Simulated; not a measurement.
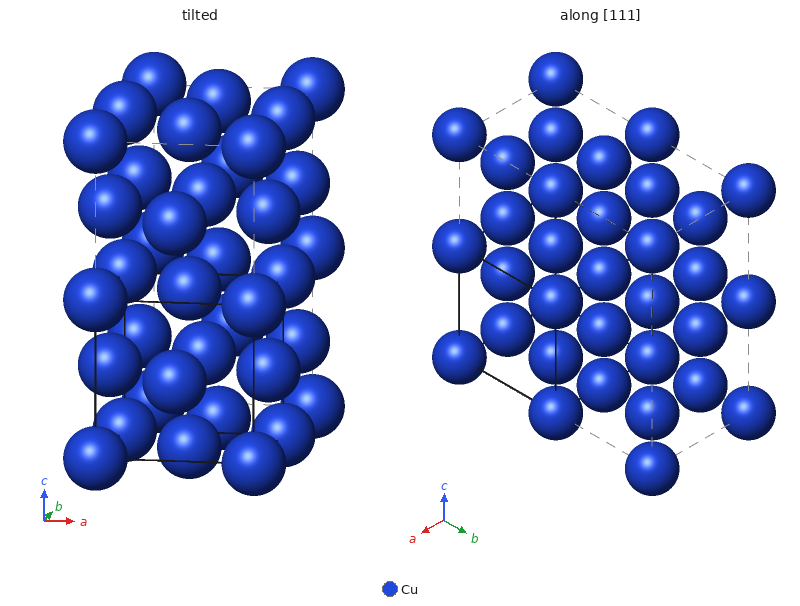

Shown here is a spheres-only view of the crystal, taken slightly off an axis and along [111]. The conventional unit cell (solid box) is repeated to 1×2×2 cells.

Summary of the structure:

The element is copper. The atoms follow space group Fm-3m (No. 225); the Bravais lattice is face-centred cubic. The prototype is face-centred cubic (Cu type). The cell holds four atoms. The Cu atoms are each bonded to twelve Cu in a cuboctahedral arrangement.

Provenance: a structure as deposited in the Crystallography Open Database. The cell was then strained or its atoms displaced on purpose. It was run through an electronic-structure code as a DFT input.

At this level of theory the run's own cell isn't at rest (stretched, at -9 GPa), so its distances can differ from those at equilibrium, the more so the softer the solid.

Timing: the PBE single point behind this took 2.5 s of wall time on 2 threads of Arm Neoverse V2, with a peak memory of 0.38 GiB. The host was shared with other jobs. The program was a development build.
